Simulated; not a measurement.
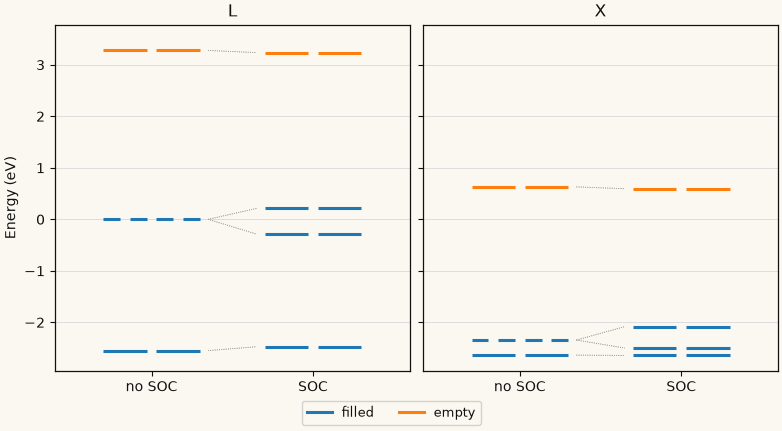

Levels at L and X, each bar one state with spin counted. Zero is the valence top without spin-orbit coupling, and the two sets are aligned on the mean of the six top valence states at L.

System: rocksalt AgI, space group Fm-3m (No. 225), 2 atoms in the primitive cell; cubic a = 6.169 Å. Run without spin-orbit coupling: PBEsol, all-electron LAPW, 6×6×6 k mesh, Fermi-Dirac smearing of 0.05 eV. Run with it: PBEsol, all-electron LAPW, relativistic spinors, 6×6×6 k mesh, Fermi-Dirac smearing of 0.05 eV. Neither carries moments.

Q: How does spin-orbit coupling change the valence top at L?

A: Without it a twofold level lies 2.549 eV above a single one. The coupling mixes them into three pairs, the lower two 0.498 and 2.685 eV under the top one.

Q: What happens to the direct gaps?

A: The vertical gap goes from 3.28 to 3.02 eV at L and from 2.97 to 2.68 eV at X.

Q: And the smallest gap over all k points computed?

A: It narrows from 0.63 eV (valence top at L, conduction bottom at X) to 0.38 eV.

LDA, GGA and most meta-GGA functionals understate gaps. The usual form of AgI is wurtzite or zincblende.

Wall times with 2 atoms in the input: PBEsol band structure, 3 s; PBEsol band structure with spin-orbit coupling, 20 s. They ran on one thread of AMD EPYC 9R45 (Zen 5). This isn't a like-for-like benchmark. The hosts were shared, so the times are rough. The program was a development build.
